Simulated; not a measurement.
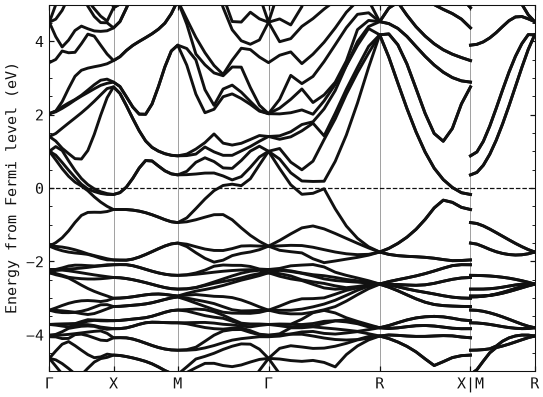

Band structure. Energies are counted from the Fermi level.

The material is NiSi, space group P2_13 (No. 198), 8 atoms in the cell; cubic a = 4.504 Å.

Method: PBEsol, built-in PAW, collinear spin, ferromagnetic start that ends with little or no moment, no spin-orbit coupling, 6×6×6 k mesh, 420 eV cutoff, Fermi-Dirac smearing of 0.05 eV.

Question: Does this material conduct, going by its bands?

Answer: A metal: bands cross the Fermi level along this path.

Question: Which levels at Γ lie nearest to the Fermi level?

Answer: At Γ the nearest levels lie 1.58 eV below and 1.00 eV above the Fermi level.

The PAW data sets were made with another functional. The cell is at −5 GPa in this functional. The cell is a database's computed one. Bands are joined in order of energy, so crossings between the computed points show as kinks or gaps.

The PBEsol band structure behind this (8 atoms in its input) took 13 s (wall time) on 4 threads of Intel Xeon 6975P-C (Granite Rapids), with a peak memory of 0.72 GiB. The host was shared, so the time is rough. The program was a development build.
